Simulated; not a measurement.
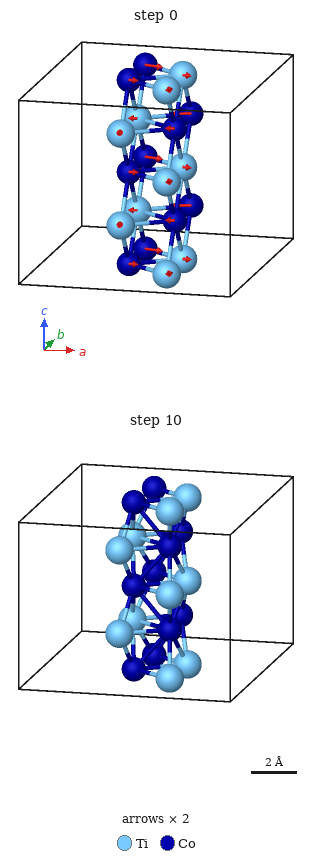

The structure of a wire of composition TiCo before (top) and after (bottom) a relaxation, at one scale. The red arrows give the displacements (the part carried along by the change of the cell is left out), 2 times their true length.

The picture is a ball-and-stick view of the 2 repeat of the cell, with the vacuum cut short, seen slightly off an axis.

Case: wire along [1 1 0], 8 atoms a period.

The calculation used DFT PBE, scalar-relativistic, plane waves, PAW. Settings: plane-wave cutoff 420 eV; k-point mesh 1 × 1 × 13; occupations gaussian; smearing width 0.05 eV; collinear spin; cell relaxed at fixed a, b, alpha, beta, gamma; force threshold 0.02 eV/Å; at most 45 steps.

What changed between the two?

Answer. The largest moves relative to the structure's centre, 0.46 Å, are those of Co atoms. Largest moves by element: Co 0.46 Å, Ti 0.21 Å. Along the periodic axis the drawn cell goes c 8.445 → 7.665 Å (−9.2 %). Near-neighbour distances that change, for instance: Co–Co 2.986 → 2.276 Å, Co–Co 2.986 → 2.529 Å, Co–Ti 2.586 → 2.331 Å, Co–Ti 2.586 → 2.377 Å. New near contacts form: Co–Co (2.99 → 2.28 Å). Among the angles between lasting bonds that change: Co–Ti–Co 180.0° → 154.1°, Ti–Co–Ti 180.0° → 161.2°, Co–Ti–Co 70.5° → 56.8°. After 9 accepted moves (10 points after the start) the energy has fallen by 2.708 eV per cell of the calculation. Largest force component: 1.6 eV/Å at the start, 0.0042 eV/Å at the end. At 1 point the geometry stayed and the basis and grid were re-selected for the new cell (energy shift of 4.7 meV per cell of the calculation at most each time). Cost: 2.2 min on 4 threads of AMD EPYC 9R45 96-Core Processor (Zen 5), with other jobs on the host, peak memory 1.7 GiB.

Limits of the set-up: the k-point mesh may be coarse for a cell with partly filled bands.
